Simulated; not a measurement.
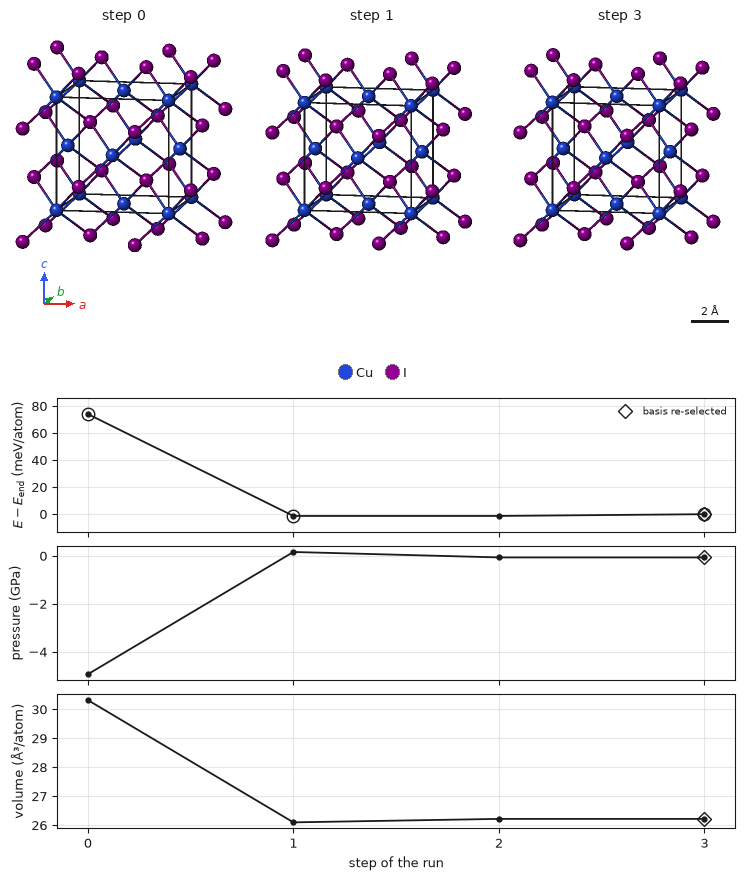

Frames of a relaxation of a crystal of CuI (a generated structure, set up in F-43m), marked on the history of the run. A ball-and-stick model of the conventional cell (4 times the calculation's cell), seen slightly off an axis. Lengths and directions refer to the drawn axes.

The calculation used DFT PBEsol, scalar-relativistic, plane waves, PAW; settings changed.

Input file:
```yaml
crystal:
  lattice:
    - [0.0, 3.1183721993, 3.1183721993]
    - [3.1183721993, 0.0, 3.1183721993]
    - [3.1183721993, 3.1183721993, 0.0]
  atoms:
    - { symbol: Cu, position: [0.0, 0.0, 0.0] }
    - { symbol: I, position: [0.25, 0.25, 0.25] }
basis:
  ecutwfc: 420
kpoints:
  mp_grid: { grid: [10, 10, 10] }
hamiltonian:
  xc: pbesol
scf:
  occupations: { method: gaussian, width: 0.02 }
output:
  forces: true
  eigenvalues: true
  stress: true
relax:
  adjacent_minimum: "off"
  f_tol: 0.01
  max_steps: 60
  cell: { stress_tol: 0.1 }
```

Run as
```bash
dft run input.yaml --threads 1 --pin off --max-ram 2560MiB --backend cpu --events-out ev --progress --plain --runs-dir out
```

Question: What happens along the run?

Answer: No atom moves by more than 0.005 Å relative to the cell. The drawn cell changes as follows: a = b = c 6.237 → 5.942 Å (−4.7 %); the volume changes by −13.5 %. Near-neighbour distances that change, for instance: Cu1–I2 2.701 → 2.573 Å. The space group stays F-43m (No. 216). The energy falls by 74.2 meV per atom in 2 accepted moves (3 points after the start). All forces vanish by symmetry, so only the cell relaxes. Pressure: −4.93 GPa at the start and −0.06 GPa at the end. At 1 point the geometry stayed and the basis and grid were re-selected for the new cell (energy shift of 1.3 meV per atom at most each time). Energy changes below include the shifts from bases selected anew. From step 0 to 1: volume −13.9 %, energy −75.4 meV per atom. From step 1 to 3: volume +0.5 %, energy +1.3 meV per atom.

The run behind this (2 atoms in its input) needed 28 s of wall time on one thread of Intel Xeon Platinum 8581C (Emerald Rapids), with a peak memory of 0.46 GiB. The host was shared, and the program was a development build.
